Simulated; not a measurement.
Al9Ga9N17: several calculations on one system

## 1. Relaxation

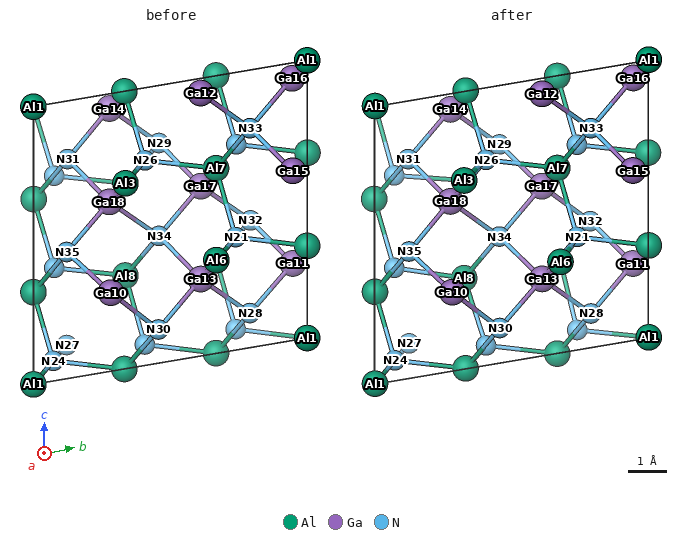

The structure of a defect cell of composition Al9Ga9N17 (cell charge +1) before (left) and after (right) a relaxation, at one scale.

A ball-and-stick model of the cell of the calculation, seen along the a axis.

Case: N vacancy (site c), charge +1, atoms relaxed at the host's cell.

Theory: DFT PBE, scalar-relativistic, plane waves, PAW. (plane-wave cutoff 420 eV; k-point mesh 2 × 2 × 2; occupations gaussian; smearing width 0.01 eV; mesh shifted by (0.5, 0.5, 0.5); no spin polarisation; atoms relaxed in a fixed cell; force threshold 0.025 eV/Å; at most 45 steps)

> Summarise the run.

The largest moves, 0.11 Å, are those of Al atoms. By element the largest moves are Al 0.11 Å, N 0.06 Å, Ga 0.02 Å. The cell stays as it was. Among the contacts that change: Ga–N 1.996 → 1.961 Å, Al–N 1.918 → 1.888 Å, Al–N 1.890 → 1.920 Å, Al–N 1.898 → 1.882 Å. Among the angles between lasting bonds that change: Al–N–Ga 109.0° → 114.2°, N–Al–N 110.4° → 115.5°, Al–N–Al 111.2° → 107.8°. After 4 accepted moves (5 points after the start) the energy has fallen by 0.338 eV per cell of the calculation. Largest force component: 1.3 eV/Å at the start, 0.016 eV/Å at the end. 1 step only repeated the SCF at the same geometry. Cost: 37 s on 4 threads of Arm Neoverse V2, with other jobs on the host, peak memory 0.9 GiB.

Limits of the set-up: the periodic images lie only 7.5 Å apart, so the values are limited by the cell's size; the cell is charged, on a uniform background, and energies carry no finite-size correction.

## 2. Relaxation

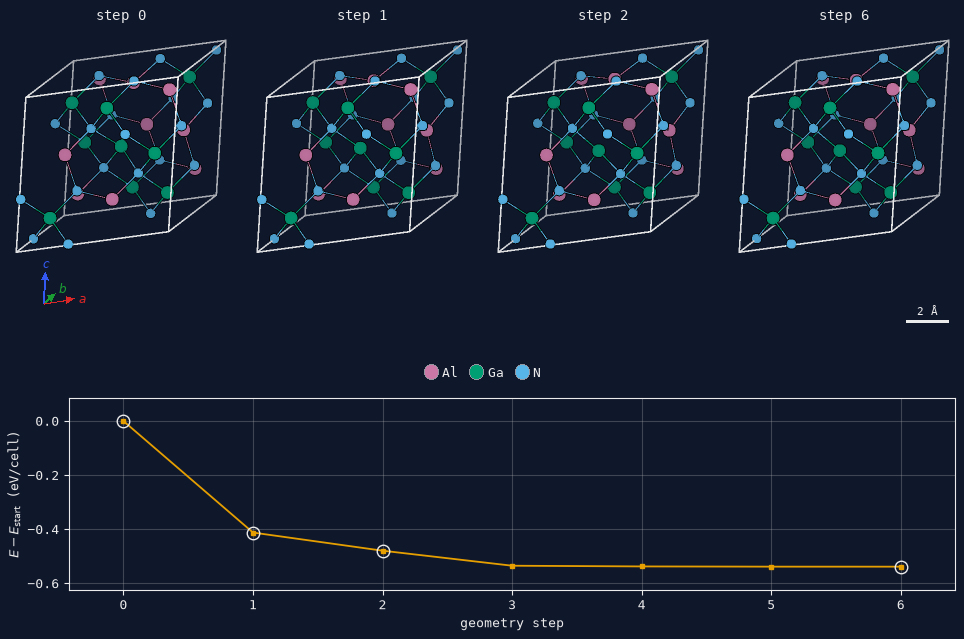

Frames of a relaxation of a defect cell of composition Al$_{9}$Ga$_{9}$N$_{17}$ (cell charge +2), marked on the history of the run. Style: ball-and-stick. Shown: the cell of the calculation (origin shifted), slightly off an axis.

Case: N vacancy (site c), charge +2, atoms relaxed at the host's cell.

These are results of an electronic-structure code, DFT PBE, scalar-relativistic, plane waves, PAW, not measurements. (plane-wave cutoff 420 eV; k-point mesh 2 × 2 × 2; occupations gaussian; smearing width 0.01 eV; mesh shifted by (0.5, 0.5, 0.5); collinear spin; atoms relaxed in a fixed cell; force threshold 0.025 eV/Å; at most 45 steps)

**Describe the path.**

After 6 geometry steps the energy has fallen by 0.538 eV per cell of the calculation. The largest force component goes from 1.4 to 0.0059 eV/Å. The largest move is that of a Ga atom, 0.31 Å along [−1 −1 −1]. By element the largest moves are Ga 0.31 Å, Al 0.13 Å, N 0.04 Å. The cell stays as it was. Some distances before and after: Ga–N 1.961 → 1.901 Å, Al–N 1.882 → 1.855 Å, Ga–N 1.983 → 2.004 Å, Al–N 1.930 → 1.917 Å. Among the angles between lasting bonds that change: Al–N–Ga 112.1° → 103.3°, N–Ga–N 106.8° → 114.8°, N–Al–N 109.7° → 113.0°. The run took 82 s on 4 threads of Arm Neoverse V2, on a shared host, peak memory 1.4 GiB. From step 0 to 1: a Ga atom moves most (0.13 Å), energy −0.412 eV per cell of the calculation. From step 1 to 2: a Ga atom moves most (0.19 Å), energy −67.0 meV per cell of the calculation. From step 2 to 6: Al atoms move most (0.06 Å), energy −59.0 meV per cell of the calculation.

```
step  E − E(0), meV/atom  largest force component, eV/Å
   0                0.00                         1.3743
   1              -11.78                         0.9390
   2              -13.69                         0.4967
   3              -15.28                         0.0762
   4              -15.35                         0.0572
   5              -15.37                         0.0310
   6              -15.38                         0.0059
```

Limits of the set-up: the periodic images lie only 7.5 Å apart, so the values are limited by the cell's size; the cell is charged, on a uniform background, and energies carry no finite-size correction.

## 3. Defect

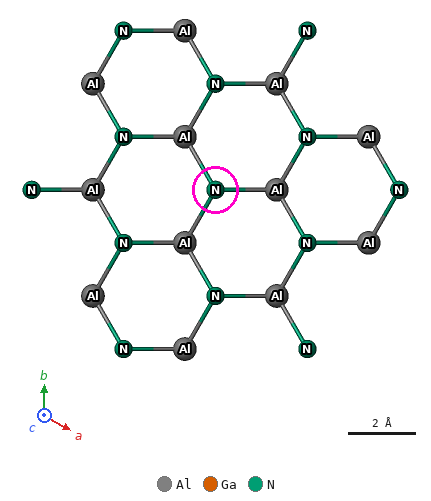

Perfect AlGaN₂. A ball-and-stick model of the atoms within 6.0 Å of one point, in a slice 3.4 Å thick across the line of sight, seen along the c axis.

These are results of DFT PBE, scalar-relativistic, plane waves, PAW, not measurements. Set-up: plane-wave cutoff 420 eV; k-point mesh 2 × 2 × 2; occupations gaussian; smearing width 0.01 eV; mesh shifted by (0.5, 0.5, 0.5); no spin polarisation. The cell is small and the k-mesh coarse, so the numbers are rough. A uniform background neutralises the charged cell. The axes drawn are those of the host's conventional cell.

A nitrogen atom is taken out (a vacancy) at the ringed place, in charge state +3. The supercell has 36 sites, and the atoms are relaxed at the host's cell.

How do the neighbours respond?

Around the empty N site the host had 3 Al at 1.92 Å, 1 Ga at 1.98 Å; after relaxation the nearest atoms are 3 Al at 2.32 Å, 1 Ga at 2.48 Å. Of the host's atoms, a gallium atom moves furthest from its site, by 0.50 Å.

The relaxed defect, seen from the same direction:

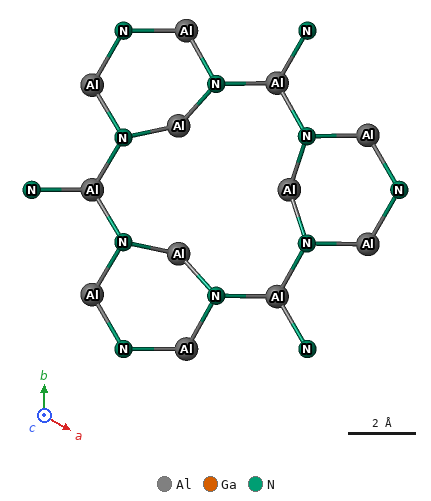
